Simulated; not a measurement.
Crystal: SnSe₂, the input geometry of an electronic-structure calculation (not necessarily at equilibrium); the starting structure was generated, so it need not be a known form of this composition.

```
Sn Se
1.0
     3.87165    0.00000    0.00000
    -1.93582    3.35294    0.00000
     0.00000    0.00000    6.99364
Sn Se
1 2
Direct
  0.00000 0.00000 0.00000
  0.33333 0.66667 0.22801
  0.66667 0.33333 0.77199
```

> What does its first Brillouin zone look like, and which path through it is standard?

It has a primitive hexagonal lattice (hP; extended symbol hP2). The zone is a hexagonal prism in its combinatorial type: 8 faces (6 with 4 edges, 2 with 6 edges), 18 edges, 12 vertices. Path: Γ–M–K–Γ–A–L–H–A | L–M | H–K.

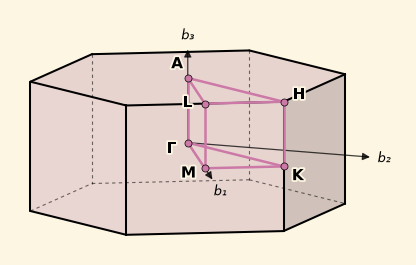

Labels and path follow the convention of Hinuma et al. (2017), as computed by seekpath; the arrows show the directions of the reciprocal primitive vectors b₁, b₂, b₃, in which coordinates are given; lengths include the factor 2π.

| point | k₁ | k₂ | k₃ | length of k (1/Å) |
| --- | --- | --- | --- | --- |
| Γ | 0 | 0 | 0 | 0.000 |
| A | 0 | 0 | 1/2 | 0.449 |
| K | 1/3 | 1/3 | 0 | 1.082 |
| H | 1/3 | 1/3 | 1/2 | 1.171 |
| M | 1/2 | 0 | 0 | 0.937 |
| L | 1/2 | 0 | 1/2 | 1.039 |

Cost: the run behind this (3 atoms in its input) needed 56 s (wall time) on one thread (processor not recorded). Launch command: `dft run input.yaml --threads 1 --pin off --max-ram 3072MiB --backend cpu --events-out ev --progress --plain --runs-dir out`. The program was a development build.
